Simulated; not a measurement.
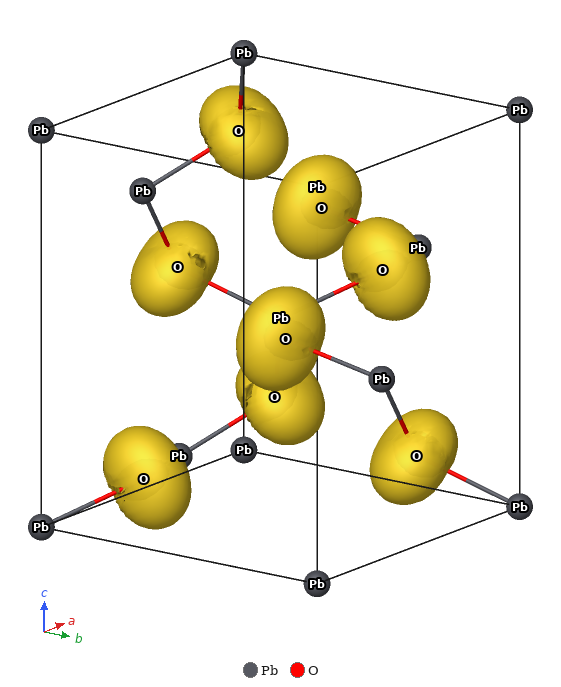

The picture shows: PbO$_{2}$. Isosurface of the electron localisation function at 0.75 (yellow), seen at an oblique angle. Only the valence region is drawn (cores and ρ < 0.01 e/Å³ removed). Sticks mark near contacts.

Space group I-42d.

Level of theory: DFT PBE, scalar-relativistic, plane waves, PAW.

In a PAW calculation such maps are meaningful between the atoms, not at the nuclei.

Question: Describe the localisation domains.

Answer: At this value the surface marks out eight regions wrapped around O (the valence shell of each), counted in one cell of 12 atoms. Any copies at cell faces, edges or corners count once. Along the contacts the grid gives the following. Pb–O (2.09 Å): the ELF peaks at about 0.75 in the valence shell of O, 0.6 Å from its nucleus, and drops to about 0.25 between the two atoms.

Question: Metal or insulator at this level of theory?

Answer: It is gapped, with a Kohn–Sham gap of 0.88 eV on the k-point mesh, an upper bound to the gap of this method.

A run of the PBE cell relaxation behind this (6 atoms in its input) needed 2.1 min (wall time) on one thread of Arm Neoverse V2, with a peak memory of 0.41 GiB. The host was shared, and the program was a development build.
